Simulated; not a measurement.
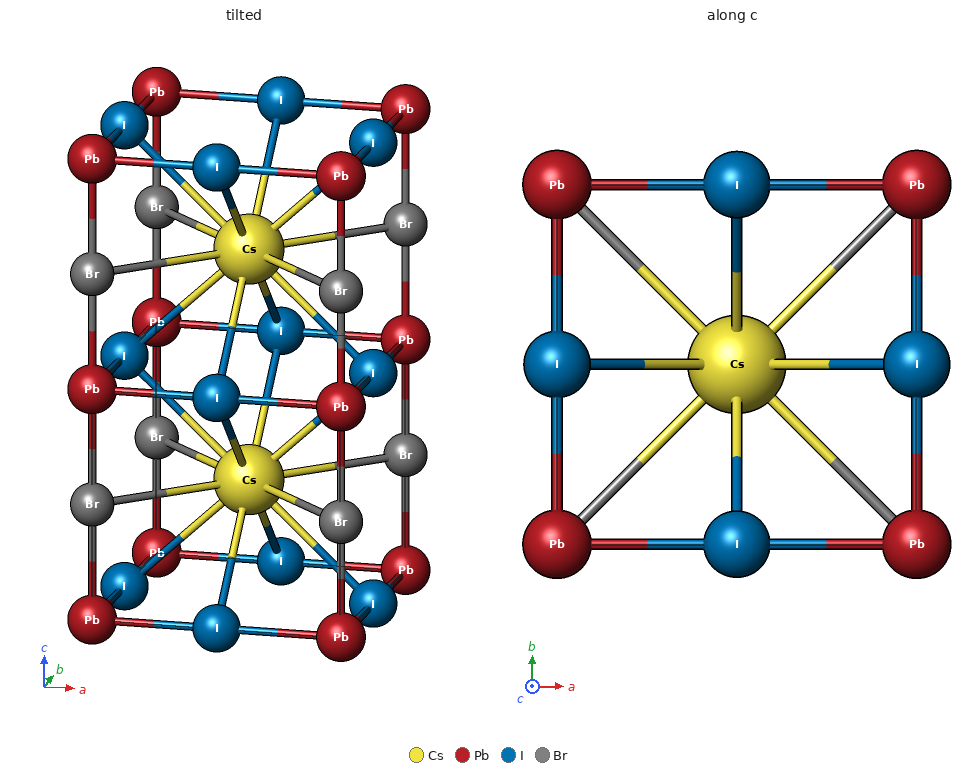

An orthographic ball-and-stick view of the structure, slightly off an axis and along the c axis. The drawing covers 1×1×2 cells, and the solid lines enclose one conventional unit cell.

Summary of the structure:

The stoichiometry is CsPbI2Br. Its lattice is primitive tetragonal, its space group P4/mmm (No. 123). In the cell are 1 Cs, 1 Pb, 2 I, 1 Br, which makes 1 formula unit. Cs is coordinated by eight I and four Br in a cuboctahedral arrangement. The neighbours of Pb are four I and two Br in a distorted octahedral arrangement. Each I atom has four Cs and two Pb in a distorted octahedral arrangement around it. Br is coordinated by four Cs and two Pb in a distorted octahedral arrangement. The bonds build a three-dimensional framework.

The initial geometry was a structure listed in the Materials Project. The final geometry of a relaxation with DFT LDA, scalar-relativistic, plane waves, PAW is shown.

The LDA cell relaxation behind this (5 atoms in its input) took 2 min of wall time on one thread of Intel Xeon Platinum 8175M (Skylake/Cascade Lake), with a peak memory of 0.62 GiB. The host was shared, and the program was a development build.
